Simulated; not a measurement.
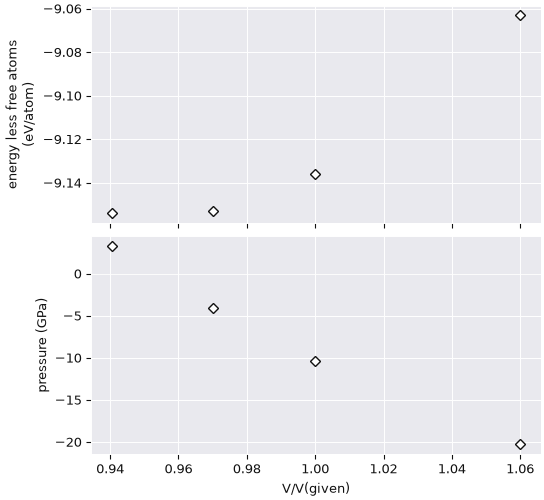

Plotted: energy less free atoms and pressure against V/V(given) for Cr, space group Fm-3m (No. 225).

Cell as given: a = 2.602 Å, b = 2.602 Å, c = 2.602 Å, α = 60.00°, β = 60.00°, γ = 60.00°; 1 atom.

Computed with an electronic-structure code: periodic Kohn-Sham DFT of a crystal at fixed atoms, scaled to the stated factor times the given cell; pressure positive in compression, energy less spherical unpolarised free atoms. Level: PBE, collinear spin. The state reached is without moments.

method all-electron LAPW; relativity scalar; k mesh 19×19×19; occupations Fermi–Dirac; smearing width 0.03 eV; basis error target 1 (meV/atom); nucleus Gaussian.

V(given) is 12.46 Å³/atom.

The point at V/V(given) 1.030 is left out of the plot. What does the calculation give there?

| V/V(given) | energy less free atoms (eV/atom) | pressure (GPa) |
| --- | --- | --- |
| 1.030 | −9.1052 | −15.7 |

Limits of the calculation: the moment on Cr can depend on the start.

Cost: 5 timed runs behind this took 35 to 46 s of wall time each (median 36 s), on one thread (processor not recorded). Launch command: `dft run input.yaml --threads 1 --pin off --max-ram 3072MiB --backend cpu --events-out ev --progress --plain --runs-dir out`. The program was a development build.
